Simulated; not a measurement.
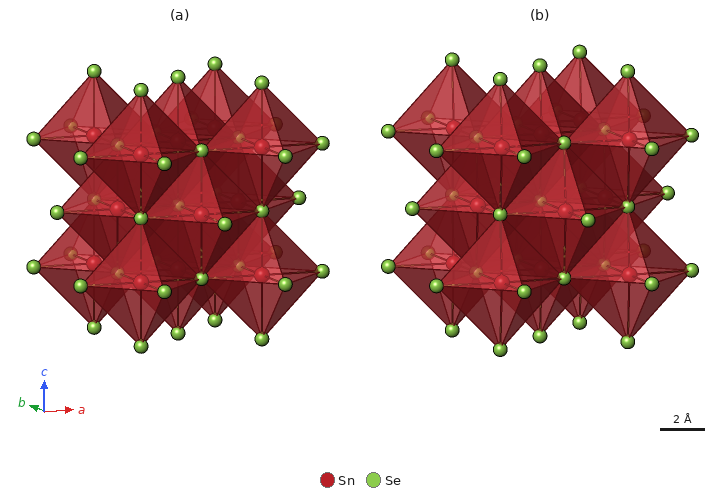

Left: a symmetric starting cell of SnSe. Right: the same structure after one change, at the same scale. The picture is a polyhedral view of the conventional cell (4 times the calculation's cell), seen slightly off an axis. Lengths and directions refer to the drawn axes.

Level of theory: DFT PBE, scalar-relativistic, plane waves, PAW. Set-up: plane-wave cutoff 420 eV; k-point mesh 10 × 10 × 10; occupations gaussian; smearing width 0.05 eV; no spin polarisation.

Q: What was changed?

A: The cell is strained by +2.6 % along b and +5.6 % across it (volume +14.3 %) and atoms are displaced by 0.10 Å relative to the cell: Se 0.10 Å along +b, Sn 0.10 Å along −b. No relaxation follows. The starting cell wasn't computed here and needn't be at equilibrium, so the pressure needn't be due to the change alone.

Q: What does the change do?

A: The pressure is −3.7 GPa (not all of it need come from the change, since the unchanged cell can be under pressure at this level too). The principal stresses (compression positive) are −2.0 GPa along b and −4.6 GPa across it. The largest forces, 0.079 eV/Å, act on Sn and Se; on the Se atom it points along +b. The forces point along the displacements, not back (cosine 1.00). Near-neighbour distances before and after: Se–Sn 3.010 → 2.882 to 3.292 Å. The space group (tolerance 0.01 Å) goes from Fm-3m (No. 225) to I4mm (No. 107).

The PBE single point behind this (2 atoms in its input) took 24 s on one thread (processor not recorded). The command was `dft run input.yaml --threads 1 --pin off --max-ram 1331MiB --backend cpu --events-out ev --progress --plain --runs-dir out`. The program was a development build.
